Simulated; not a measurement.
Structure data:

```
Be Pd
1.0
     2.81300    0.00000    0.00000
     0.00000    2.81300    0.00000
     0.00000    0.00000    2.86926
Be Pd
1 1
Direct
  0.00000 0.00000 0.00000
  0.50000 0.50000 0.50000
```

Question: Give a crystallographic description of this input.

Answer: The solid is BePd. Strictly the space group is P4/mmm (No. 123, within 0.01 Å). It is a distorted form of a primitive cubic structure, space group Pm-3m (No. 221) within 0.25 Å: caesium chloride (CsCl, B2) type. Cell content 1 Be, 1 Pd; Z = 1. Each Be atom has eight Pd in a cubic arrangement at 2.45 Å around it. Pd bonds to eight Be in a cubic arrangement at 2.45 Å. Some metal-metal contacts may not be counted. The bonds build a three-dimensional framework.

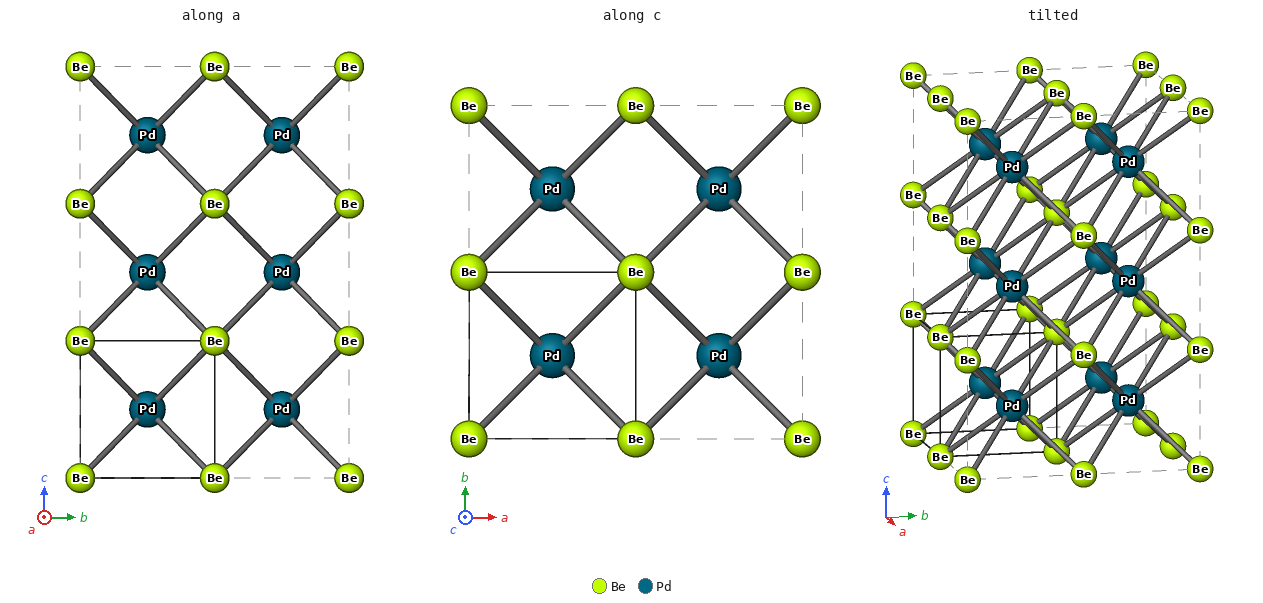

Drawn in the ball-and-stick manner and seen along the a axis, along the c axis and slightly off an axis. The drawing covers 2×2×3 cells, and the solid lines enclose one unit cell. Colours: beryllium green, palladium blue.

It goes back to a structure as deposited in the Crystallography Open Database. The cell was then strained or its atoms displaced on purpose. The program was used for an electronic-structure calculation on it.

At this level of theory the cell isn't at rest (stretched, at -11 GPa), so its distances can differ from those at equilibrium, the more so the softer the solid.

Timing: the run behind this (2 atoms in its input) needed 5.9 s of wall time on one thread of Arm Neoverse V1, with a peak memory of 0.36 GiB. The command was `dft run input.yaml --threads 1 --pin off --max-ram 3072MiB --backend cpu --events-out ev --progress --plain --runs-dir out`. The host was shared with other jobs. The program was a development build.
